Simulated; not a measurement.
Input

```
crystal:
  lattice:
    - [2.7392605843, 0.0, 0.0]
    - [0.0, 2.7392605843, 0.0]
    - [0.0, 0.0, 2.7392605843]
  atoms:
    - { symbol: As, position: [0.5, 0.5, 0.5] }
hamiltonian:
  xc: pbe0
  pseudopotentials: { kind: paw }
kpoints:
  mp_grid: { grid: [6, 6, 6] }
scf:
  occupations: { method: fermi_dirac, width: 0.05 }
output:
  forces: true
  stress: true
  eigenvalues: true
  write_density: true
  write_potential: true
  elf: true
  volumetric_format: npy
```

Command:

```sh
dft run input.yaml --threads 2 --pin off --max-ram 5632MiB --backend cpu --events-out ev --progress --plain --runs-dir out
```

Below, planes, directions and counts refer to the conventional cell (a = 2.74 Å, b = 2.74 Å, c = 2.74 Å, α = 90.00°, β = 90.00°, γ = 90.00°).

Space group Pm-3m; a cell that goes back to a database of computed crystals (as listed there, or changed since), not necessarily the ambient phase.

These are results of Kohn-Sham DFT of a periodic cell, PBE0, built-in PAW, not measurements.

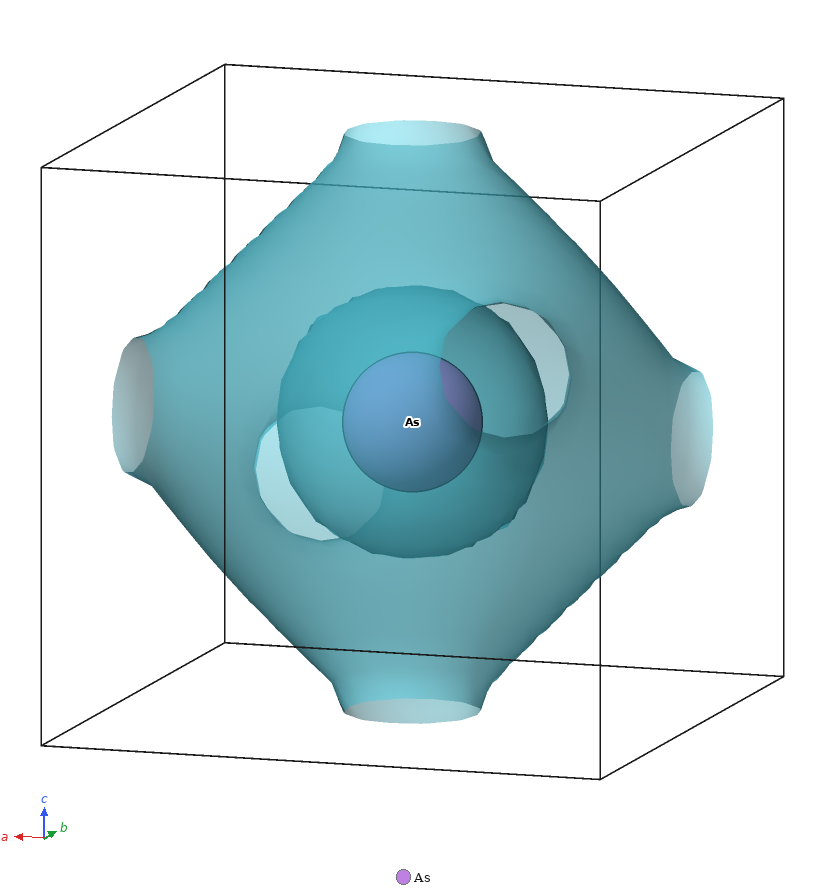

As. Isosurface of the ELF at 0.55 (cyan), seen at an oblique angle. Core shells and regions of very low density are left out.

Core electrons are frozen (PAW), and the valence fields are smoothed inside the atomic spheres.

### Describe the localisation domains.

The surface consists of one network that runs through the whole crystal, counted in one cell of 1 atoms. Any copies at cell faces, edges or corners count once. There are no localised bonds or lone pairs at this value.

Values along some short contacts:
As–As (2.74 Å): the ELF peaks at about 0.65 between the atoms.

Time and hardware: a run of the PBE0 single point behind this took 30 s of wall time on 2 threads of Intel Xeon at 2.5 GHz (Skylake/Cascade Lake), with a peak memory of 0.7 GiB. The host was shared, and the program was a development build.
